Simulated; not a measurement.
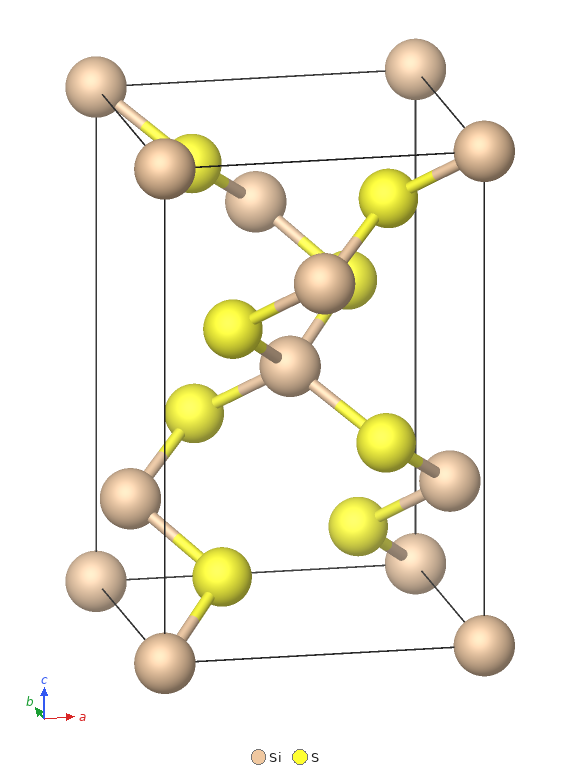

An orthographic ball-and-stick view of the structure, slightly off an axis. The wireframe shows the conventional unit cell.

SiS2, space group I-42d (No. 122), a = 5.42 Å, b = 5.42 Å, c = 8.48 Å, α = 90.00°, β = 90.00°, γ = 90.00°.

All computed values are from DFT PBEsol, scalar-relativistic, plane waves, PAW. Settings: a kinetic-energy cutoff of 420 eV, Brillouin-zone sampling on a 4×4×4 mesh, Gaussian smearing of 0.02 eV, no spin polarisation.

### What is the band gap, if any?

A semiconductor at this level, with a gap of 2.74 eV on the k-mesh (the true edges may lie between mesh points, so the gap can be somewhat smaller).

The cell started as a structure as deposited in the Crystallography Open Database. Later steps of the study changed the cell or its atoms. The atoms were relaxed in a fixed cell with the program, DFT PBEsol, scalar-relativistic, plane waves, PAW.

The PBEsol relaxation behind this (12 atoms in its input) needed 36 s on one thread of Intel Xeon Platinum 8488C (Sapphire Rapids), with a peak memory of 0.55 GiB. The host was shared, so the time is rough. The program was a development build.
